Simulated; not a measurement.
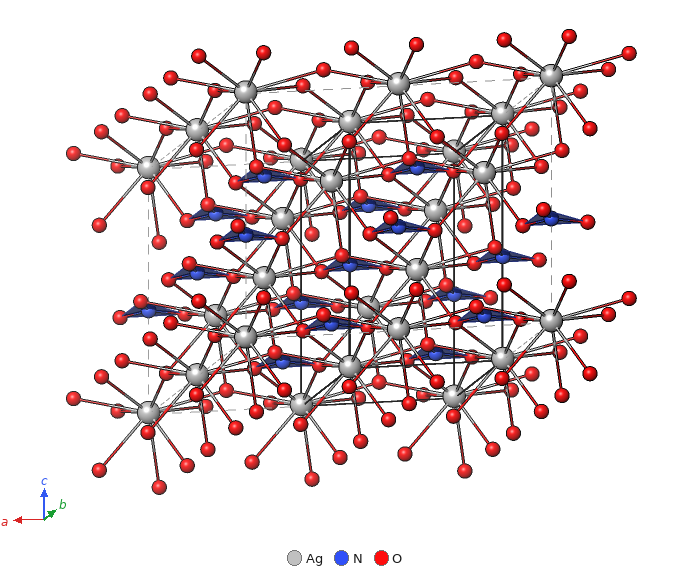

Crystal structure, polyhedral style, seen from a general direction. A block of 2×2×1 cells is shown, with one conventional unit cell in solid outline. Some atoms of the next cells are drawn as well. Cell: a = 5.154 Å, b = 5.154 Å, c = 8.366 Å, α = 90.00°, β = 90.00°, γ = 120.00°.

- Its composition is AgNO$_{3}$.
- Space group: R3m (No. 160). Lattice: rhombohedral (trigonal R).
- It has 15 atoms to the cell (3 Ag, 3 N, 9 O).
- Neighbours within bonding distance: Ag 9, N 3 and O 4.

The model was built from a structure as deposited in the Crystallography Open Database. Earlier steps of the study may have refined or changed the cell and positions. It went into a calculation with the program.

Run time: the run behind this (5 atoms in its input, 2 SCF iterations) took 2.1 s of wall time on one thread of AMD EPYC 9R45 (Zen 5), with a peak memory of 0.41 GiB. The host was shared with other jobs. The program was a development build.
